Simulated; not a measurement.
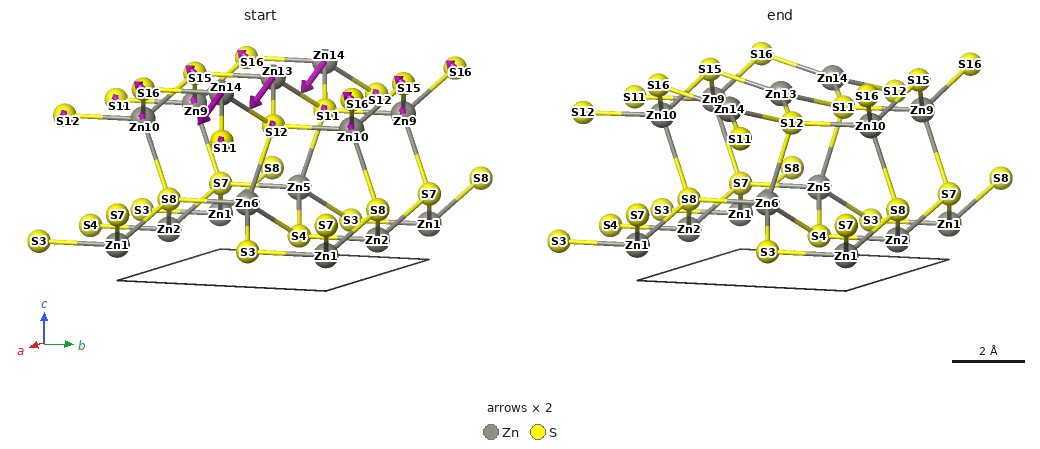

The structure of a slab of composition ZnS (cut from the P6_3mc phase) before (left) and after (right) a constrained relaxation, at one scale. The purple arrows give the displacements, 2 times their true length.

Style: ball-and-stick. Shown: the cell of the calculation, outlined in the plane, without the vacuum (origin shifted), slightly off an axis.

Case: clean slab, lower planes held. The slab is the (1 0 0) face of ZnS. 8 atoms are held fixed.

The calculation used DFT PBE, scalar-relativistic, plane waves, PAW.

Input file:
```yaml
crystal:
  lattice:
    - [7.6909859768, 0.0, 0.0]
    - [0.0, 6.3053333094, 0.0]
    - [0.0, 0.0, 20.4403928241]
  atoms:
    - { symbol: Zn, position: [0.5, 0.9947802099, 0.3913819108] }
    - { symbol: Zn, position: [0.0, 0.9947802099, 0.3913819108] }
    - { symbol: S, position: [0.5, 0.6202197901, 0.3913819108] }
    - { symbol: S, position: [0.0, 0.6202197901, 0.3913819108] }
    - { symbol: Zn, position: [0.75, 0.4947802099, 0.4456909554] }
    - { symbol: Zn, position: [0.25, 0.4947802099, 0.4456909554] }
    - { symbol: S, position: [0.75, 0.1202197901, 0.4456909554] }
    - { symbol: S, position: [0.25, 0.1202197901, 0.4456909554] }
    - { symbol: Zn, position: [0.75, 0.9947802099, 0.5543090446] }
    - { symbol: Zn, position: [0.25, 0.9947802099, 0.5543090446] }
    - { symbol: S, position: [0.75, 0.6202197901, 0.5543090446] }
    - { symbol: S, position: [0.25, 0.6202197901, 0.5543090446] }
    - { symbol: Zn, position: [0.0, 0.4947802099, 0.6086180892] }
    - { symbol: Zn, position: [0.5, 0.4947802099, 0.6086180892] }
    - { symbol: S, position: [0.0, 0.1202197901, 0.6086180892] }
    - { symbol: S, position: [0.5, 0.1202197901, 0.6086180892] }
basis:
  ecutwfc: 420
kpoints:
  mp_grid: { grid: [2, 3, 1] }
hamiltonian:
  xc: pbe
scf:
  occupations: { method: gaussian, width: 0.05 }
output:
  forces: true
  eigenvalues: true
  write_density: true
  write_potential: true
  elf: true
  volumetric_format: npy
relax:
  adjacent_minimum: "off"
  f_tol: 0.03
  max_steps: 70
  constraints: [{ sites: [0, 1, 2, 3, 4, 5, 6, 7] }]
efield:
  axis: 3
  dipole_correction: true
  ramp_width: 0.04
```

Command:
```bash
dft run input.yaml --threads 4 --pin off --max-ram 10240MiB --backend cpu --events-out ev --progress --plain --runs-dir out
```

**What changed between the two?**

The energy falls by 0.991 eV per cell of the calculation in 4 geometry steps. The largest force component left free by the constraints goes from 1.3 to 0.011 eV/Å. The largest moves, 0.60 Å, are those of Zn13 and Zn14. Zn13 goes at 37° to the normal (−c side). By element the largest moves are Zn 0.60 Å, S 0.18 Å. The cell doesn't change. Some distances before and after: Zn13–S15 2.362 → 2.221 Å, S7–Zn9 2.357 → 2.472 Å, S11–Zn13 2.357 → 2.288 Å, Zn5–S11 2.357 → 2.415 Å. Bond angles that change, for instance: Zn6–S12–Zn13 109.3° → 94.7°, S11–Zn14–S16 109.6° → 122.1°, Zn9–S16–Zn14 109.6° → 99.0°.

Time and hardware: a run of the PBE relaxation behind this (16 atoms in its input) took 30 s (wall time) on 4 threads of Intel Xeon 6975P-C (Granite Rapids), with a peak memory of 1.7 GiB. The host was shared, so the time is rough. The program was a development build.
